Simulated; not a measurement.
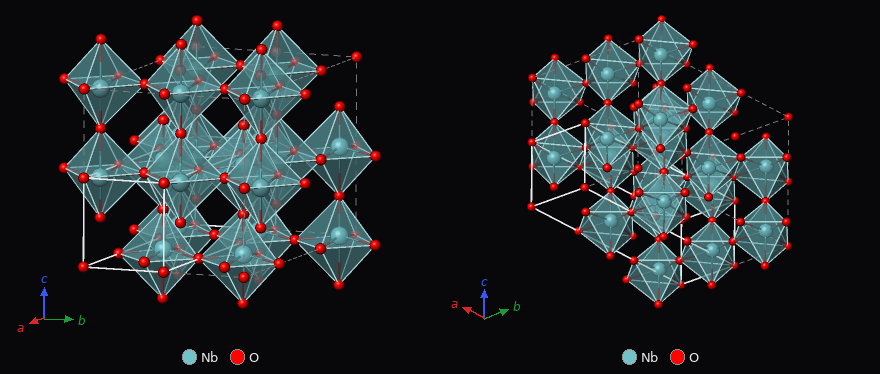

Polyhedra are drawn about Nb (bonds: Nb–O below 2.5 Å); other atoms are plain spheres. Two views of the same piece.

Nb2O5 (space group C2/m, No. 12): the end point of a relaxation with the program, DFT, PBEsol, plane waves, PAW.

Sharing among the drawn polyhedra:

```tsv
site	polyhedron	corner-sharing neighbours	edge-sharing	face-sharing	bond (Å)
Nb	NbO6 octahedron	5	2	0	1.78–2.19
```

They form a three-dimensional framework of corner- and edge-sharing octahedra.

The PBEsol relaxation behind this (7 atoms in its input) took 39 s of wall time on 2 threads of AMD EPYC 7R13 (Zen 3), with a peak memory of 0.65 GiB. The host was shared with other jobs. The program was a development build.
